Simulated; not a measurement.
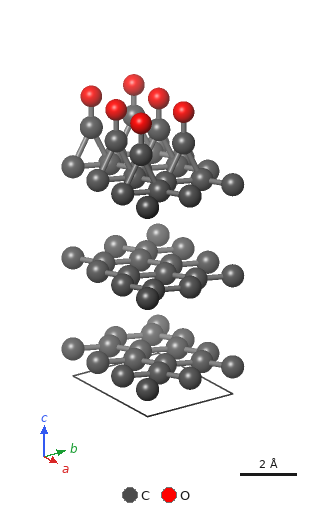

This is the input geometry for a constrained relaxation of a slab of composition C$_{7}$O (cut from the P6_3/mmc phase). Style: ball-and-stick. Shown: the 3 × 2 repeat of the cell, outlined in the plane, without the vacuum, slightly off an axis.

Case: CO put at a bridge C-C site. The slab is the (0 0 1) face of C with CO on it. 2 atoms are held fixed.

These are results of DFT PBE+D3(BJ), scalar-relativistic, plane waves, PAW, not measurements.

Input
```yaml
crystal:
  lattice:
    - [2.464963447, 0.0, 0.0]
    - [-1.2324817235, 2.1347209645, 0.0]
    - [0.0, 0.0, 26.8905390229]
  atoms:
    - { symbol: C, position: [0.0, 0.0, 0.3160963099] }
    - { symbol: C, position: [0.3333333333, 0.6666666667, 0.3160963041] }
    - { symbol: C, position: [0.0, 0.0, 0.4414292172] }
    - { symbol: C, position: [0.6666666667, 0.3333333333, 0.4414292113] }
    - { symbol: C, position: [0.0, 0.0, 0.5667621244] }
    - { symbol: C, position: [0.3333333333, 0.6666666667, 0.5667621186] }
    - { symbol: C, position: [0.1666666667, 0.3333333333, 0.6188250451] }
    - { symbol: O, position: [0.1666666667, 0.3333333333, 0.6615910156] }
basis:
  ecutwfc: 420
kpoints:
  mp_grid: { grid: [12, 12, 1] }
hamiltonian:
  xc: pbe
  dispersion: d3bj
scf:
  occupations: { method: gaussian, width: 0.1 }
output:
  forces: true
  eigenvalues: true
relax:
  adjacent_minimum: "off"
  f_tol: 0.03
  max_steps: 70
  constraints: [{ sites: [0, 1] }]
efield:
  axis: 3
  dipole_correction: true
```

**Where does the constrained relaxation end?**

The largest moves, 2.10 Å, are those of C7 and O8. C7 goes at 14° to the normal (+c side). By element the largest moves are C 2.10 Å, O 2.09 Å. The cell doesn't change. Some distances before and after: C6–C7 1.570 → 3.709 Å, C5–C7 1.570 → 3.413 Å, C7–O8 1.150 → 1.134 Å. Near contacts open: C5–C7 (1.57 → 3.41 Å), C6–C7 (1.57 → 3.71 Å). Over 25 accepted moves (26 points after the start) the energy falls by 3.133 eV per cell of the calculation. Largest force component: 4 eV/Å at the start, 0.0019 eV/Å at the end. 1 step only repeated the SCF at the same geometry. The run took of the order of 4 core-minutes on a shared host.

The end point in the same view:

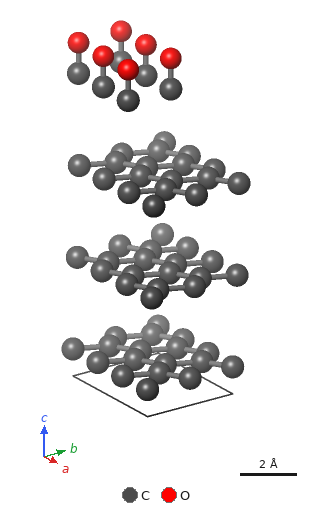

Limits of the set-up: the periodic images lie only 2.5 Å apart, so the values are limited by the cell's size.
